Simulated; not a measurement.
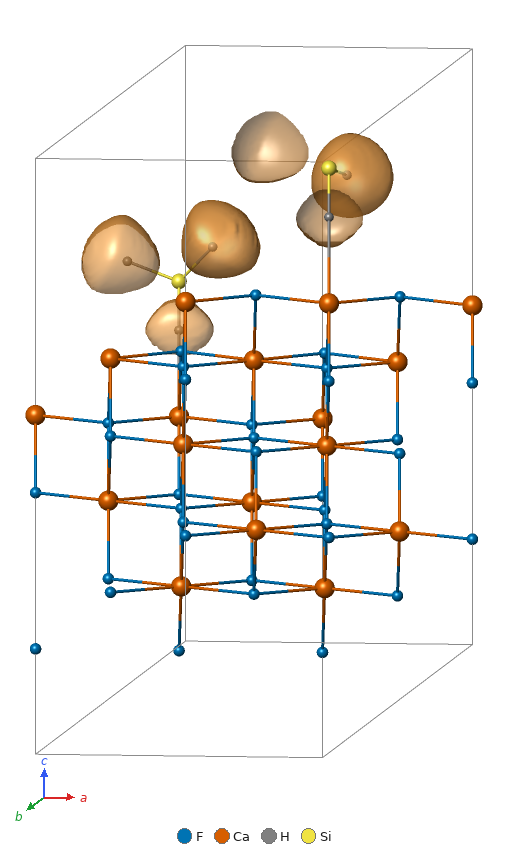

*Ca12SiH4F24 (slab). Isosurface of the electron localisation function at 0.9 (orange), seen at an oblique angle. Core shells and regions of very low density are left out. Sticks mark near contacts.*

All numbers below come from DFT PBE+D3(BJ), scalar-relativistic, plane waves, PAW.

Core electrons are frozen (PAW), and the valence fields are smoothed inside the atomic spheres.

> Where are the electrons localised?

At this value the surface marks out four regions around hydrogen nuclei, counted in one cell of 41 atoms. Counts are for one cell; the picture repeats the cell along the surface. Along the contacts the grid gives the following. Si–H (1.49 Å): the ELF is about 1 at the midpoint: an ordinary covalent bond to hydrogen. Ca–F (2.35 Å): the ELF is about 0.05 at the midpoint (a closed-shell, largely ionic contact).

> Does the calculation make it a metal, or give it a gap?

It is gapped, with a Kohn–Sham gap of 6.5 eV at the computed k-points (the band edges may lie off the mesh, which would make the gap smaller).

The PBE+D3(BJ) relaxation behind this (41 atoms in its input) took 82 s (wall time) on 4 threads of Arm Neoverse V2, with a peak memory of 3.4 GiB. The command was `dft run input.yaml --threads 4 --pin off --max-ram 10240MiB --backend cpu --events-out ev --progress --plain --runs-dir out`. The host was shared, and the program was a development build.
